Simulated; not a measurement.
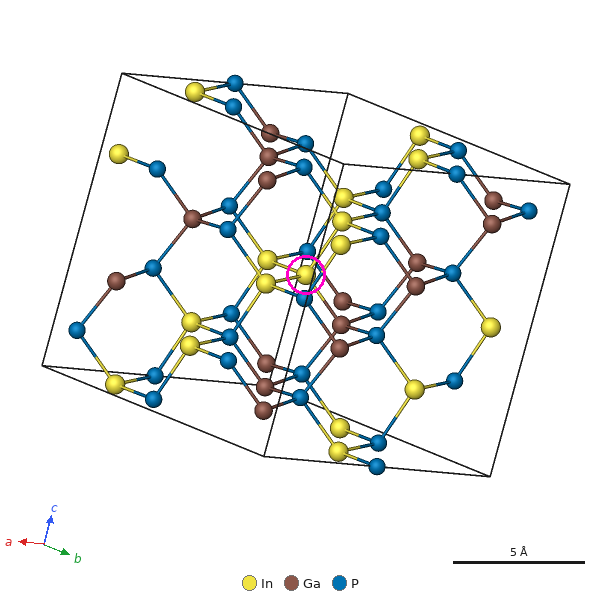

Figure: ball-and-stick view from a general direction. The supercell is outlined; an atom on or near a face, edge or corner is repeated at each equivalent position. The host is InGaP2, in a cell of 48 sites, and the cell is neutral. A ring marks the defect's site.

**Where does the cell differ from the host, and how?**

Indium on a phosphorus site (an antisite). It is bonded to three In and one Ga in a distorted tetrahedral arrangement (about 2.5 Å to In, 2.4 Å to Ga).

Source of the structure: a structure listed in the Materials Project, repeated into a supercell with a point defect put in. Earlier steps of the study may have refined or changed the cell and positions. It was set up as input for a calculation with the program.

The PBE relaxation behind this (48 atoms in its input) was stopped at its time limit after 4.9 min of wall time on 4 threads of Arm Neoverse V2, with a peak memory of 4.2 GiB. The machine was shared with other jobs. The program was a development build.
